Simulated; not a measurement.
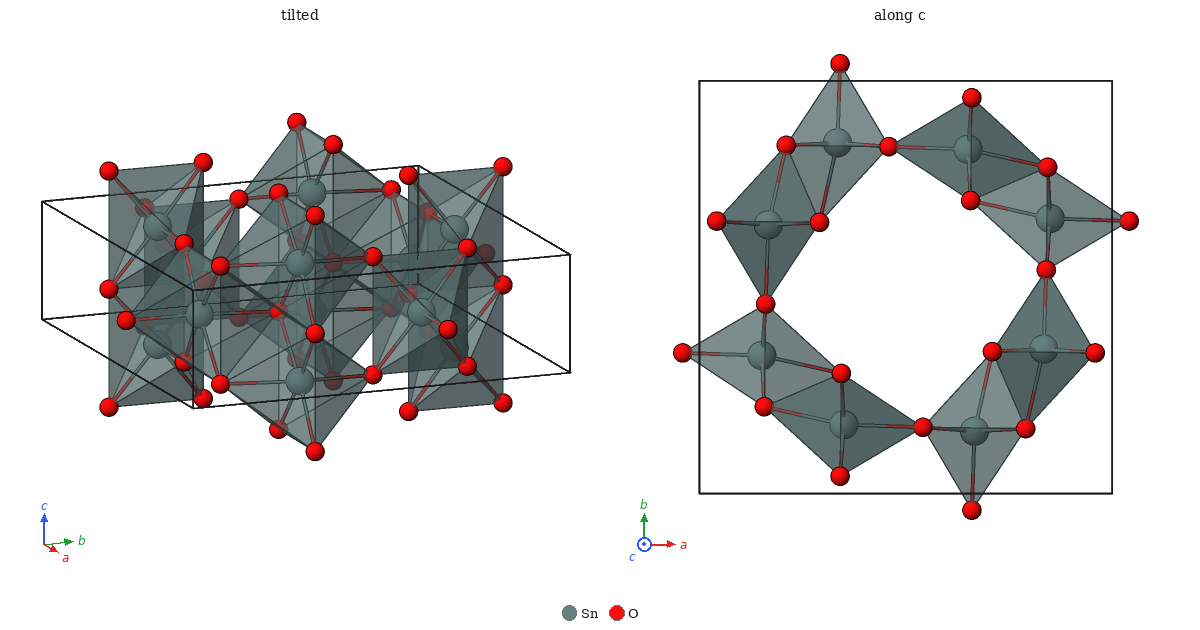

The figure gives a polyhedral picture of the atoms, viewed slightly off an axis and along the c axis. The parallelepiped is the conventional unit cell. A few atoms beyond the faces are included.

SnO2, space group I4/m (No. 87), a = 10.655 Å, b = 10.655 Å, c = 3.190 Å, α = 90.00°, β = 90.00°, γ = 90.00°. Origin of the cell: a structure listed in the Materials Project. Earlier steps of the study, as a rule a relaxation of our own, may have changed the cell and positions, so they can lie some per cent off the listed ones. It was the input of a calculation with the program.

This one geometry was computed with an electronic-structure code (DFT, plane waves, PAW) at five levels of theory: PBE0, PBE with spin-orbit coupling, r2SCAN, PBE and HSE06. It was relaxed beforehand with r2SCAN.

Which level gives the highest pressure at this volume, and what does that say about its equilibrium volume?

Highest: PBE with spin-orbit coupling (6.0 GPa) and PBE (6.1 GPa), which points to the largest equilibrium volume. Lowest, with the smallest volume: PBE0 (-1.4 GPa) and HSE06 (-1.4 GPa). Levels within 0.5 GPa of each other can't be told apart.

How does the band gap change with the level of theory?

PBE: a gap of 2.04 eV, indirect; PBE with spin-orbit coupling: a gap of 2.04 eV, indirect; r2SCAN: a gap of 2.62 eV, indirect; HSE06: a gap of 3.67 eV, indirect; PBE0: a gap of 4.39 eV, indirect.

Collect the results in a table.

| level | cutoff (eV) | k-mesh of the run's cell | gap (eV) | pressure (GPa) |
| --- | --- | --- | --- | --- |
| PBE0 | 420 | 6×6×6 | 4.39 | -1.4 |
| PBE with spin-orbit coupling | 420 | 8×8×8 | 2.04 | 6.0 |
| r2SCAN | 500 | 8×8×8 | 2.62 | 0.0 |
| PBE | 420 | 8×8×8 | 2.04 | 6.1 |
| HSE06 | 420 | 6×6×6 | 3.67 | -1.4 |

Gaps are taken on the k-mesh, the band path or extra points of each run.

Run times: 5 timed runs behind this (inputs of 12 atoms) needed 24 s to 5.5 min of wall time each (median 29 s), on one NVIDIA H100 GPU, with 2 threads of AMD EPYC 7R13 (Zen 3). Of these: PBE band structure, 24 s; r2SCAN single point, 26 s; PBE0 single point, 4.8 min; HSE06 single point, 5.5 min. This isn't a like-for-like benchmark. The hosts were shared with other jobs. The program was a development build.
